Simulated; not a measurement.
The input:

```yaml
crystal:
  lattice:
    - [1.7487, 1.0096124157, 6.827]
    - [-1.7487, 1.0096124157, 6.827]
    - [0.0, -2.0192248315, 6.827]
  atoms:
    - { symbol: Ag, position: [0.844, 0.844, 0.844] }
    - { symbol: Cr, position: [0.0, 0.0, 0.0], spin: 3.0 }
    - { symbol: S, position: [0.2659, 0.2659, 0.2659] }
    - { symbol: S, position: [0.7287, 0.7287, 0.7287] }
kpoints:
  mp_grid: { grid: [9, 9, 9] }
  band_path:
    path:
      - [0.0, 0.0, 0.0]
      - [0.5, 0.0, 0.0]
      - [0.5, 0.1812466927, -0.1812466927]
    npoints: 12
scf:
  occupations: { method: fermi_dirac, width: 0.05 }
hamiltonian:
  xc: pbesol
  pseudopotentials: { kind: all_electron, lapw: { basis_error: 0.002 } }
magnetization:
  spin_polarized: true
output:
  forces: true
  stress: true
  eigenvalues: true
```

System: CrAgS2, space group R3m, 4 atoms in the primitive cell.

Method: PBEsol, all-electron LAPW, collinear spin, ferromagnetic start, no spin-orbit coupling, 9×9×9 k mesh.

What does the calculation give for the electronic structure? The path is Γ–L–B1.

The material is gapped. The gap along this path is 0.90 eV and indirect, from the valence-band top between Γ and L to the conduction-band bottom at L; the smallest direct gap within one spin is 1.07 eV, between Γ and L. The top filled level has spin up and the bottom empty one spin down. Points of the k mesh off the path narrow it to 0.64 eV. The two spin channels differ: the cell has a net moment of 3.0 μB, with spin up in the majority.

The run ends ferromagnetic, with 3.00 μB a cell. A cell with one magnetic atom can't hold antiferromagnetic order, which such compounds often take. LDA, GGA and most meta-GGA functionals understate gaps. The cell is at −4 GPa in this functional. In reduced coordinates of the cell that was run, L is (0.5, 0, 0) and B1 is (0.5, 0.181, −0.181).

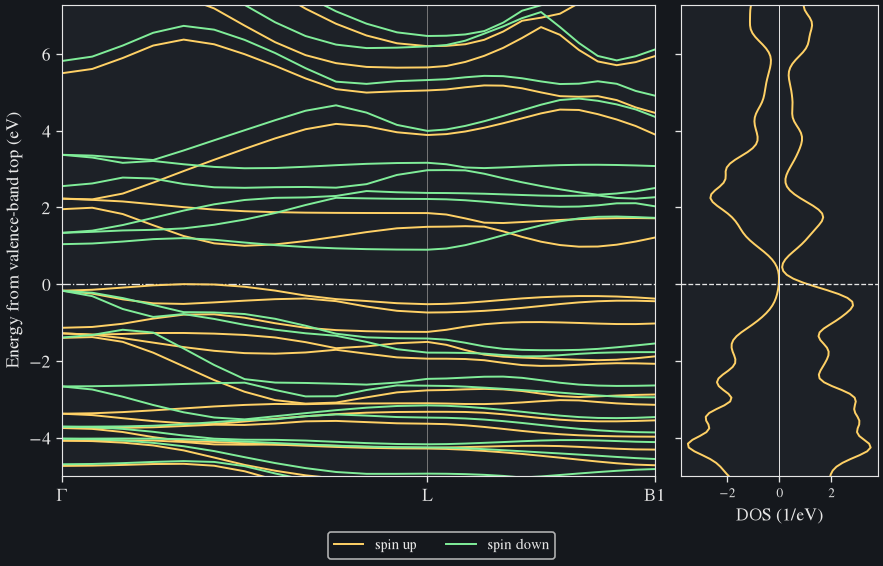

Band structure and density of states. Energies are counted from the top of the valence band. Spin-down states are drawn negative. The DOS curve is built from the levels of the k mesh with Gaussians 0.55 eV wide, which also blur the band edges; ripples of that width can come from the mesh.

Time and hardware: the PBEsol band structure behind this (4 atoms in its input) took 79 s on 4 threads of Arm Neoverse V2, with a peak memory of 1 GiB. The command was `dft run input.yaml --threads 4 --pin off --max-ram 12288MiB --backend cpu --events-out ev --progress --plain --runs-dir out`. The host was shared with other jobs. The program was a development build.
